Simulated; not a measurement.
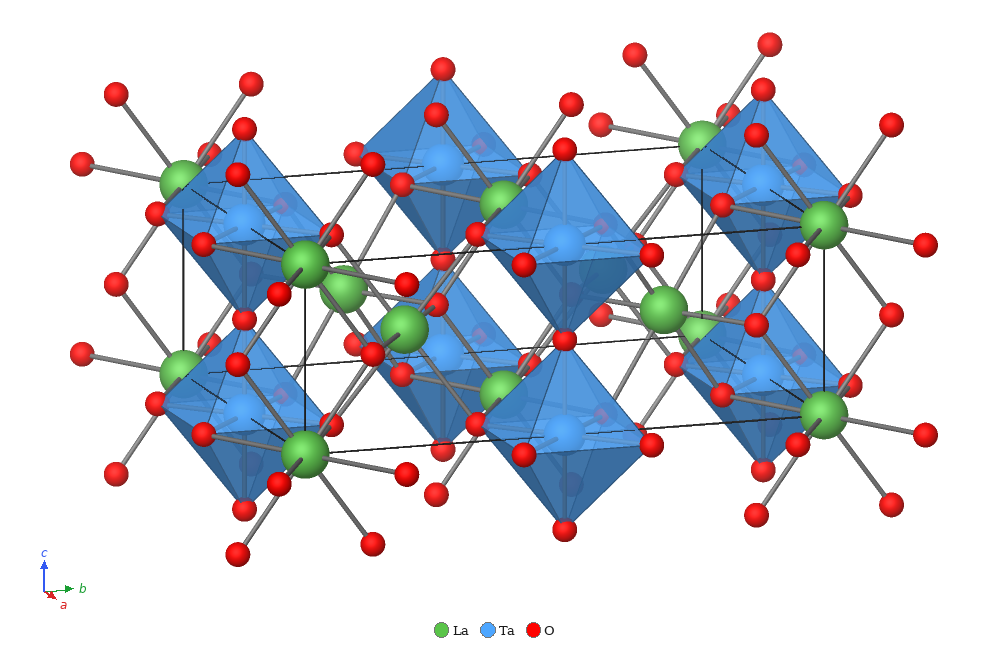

Structure drawing (polyhedral), viewed slightly off an axis. Thin lines show the conventional unit cell, with boundary atoms drawn in all their periodic places. Some neighbours outside the box are added.

La₃TaO₇, space group Cmmm (No. 65), a = 7.689 Å, b = 11.120 Å, c = 3.956 Å, α = 90.00°, β = 90.00°, γ = 90.00°. The structure was taken from a structure listed in the Materials Project. Earlier steps of the study, as a rule a relaxation of our own, may have changed the cell and positions, so they can lie some per cent off the listed ones. The program was used for an electronic-structure calculation on it.

This one geometry was computed with an electronic-structure code (DFT, plane waves, PAW) at five levels of theory: PBE with spin-orbit coupling, PBE0, r2SCAN, PBE and HSE06. It was relaxed beforehand with r2SCAN.

Which level gives the highest pressure at this volume, and what does that say about its equilibrium volume?

Highest: PBE with spin-orbit coupling (2.2 GPa) and PBE (2.3 GPa), which points to the largest equilibrium volume. Lowest, with the smallest volume: PBE0 (-1.0 GPa) and HSE06 (-1.0 GPa). Levels within 0.5 GPa of each other can't be told apart.

How does the band gap change with the level of theory?

PBE with spin-orbit coupling: a gap of 3.58 eV, indirect; PBE: a gap of 3.67 eV, indirect; r2SCAN: a gap of 4.09 eV, indirect; HSE06: a gap of 5.10 eV, indirect; PBE0: a gap of 5.86 eV, indirect.

Collect the results in a table.

| level | cutoff (eV) | k-mesh of the run's cell | gap (eV) | pressure (GPa) |
| --- | --- | --- | --- | --- |
| PBE with spin-orbit coupling | 420 | 4×4×6 | 3.58 | 2.2 |
| PBE0 | 420 | 2×2×4 | 5.86 | -1.0 |
| r2SCAN | 500 | 4×4×6 | 4.09 | 0.0 |
| PBE | 420 | 4×4×6 | 3.67 | 2.3 |
| HSE06 | 420 | 2×2×4 | 5.10 | -1.0 |

Gaps are taken on the k-mesh, the band path or extra points of each run.

Run times: 5 timed runs behind this (inputs of 11 atoms) needed 7.7 to 45 s of wall time each (median 9 s), on one NVIDIA H100 GPU, with 2 threads of AMD EPYC 7R13 (Zen 3). For example: PBE band structure, 7.7 s; r2SCAN single point, 7.8 s; PBE0 single point, 36 s; HSE06 single point, 45 s. The times give a sense of scale, and aren't a controlled comparison. The hosts were shared with other jobs. The program was a development build.
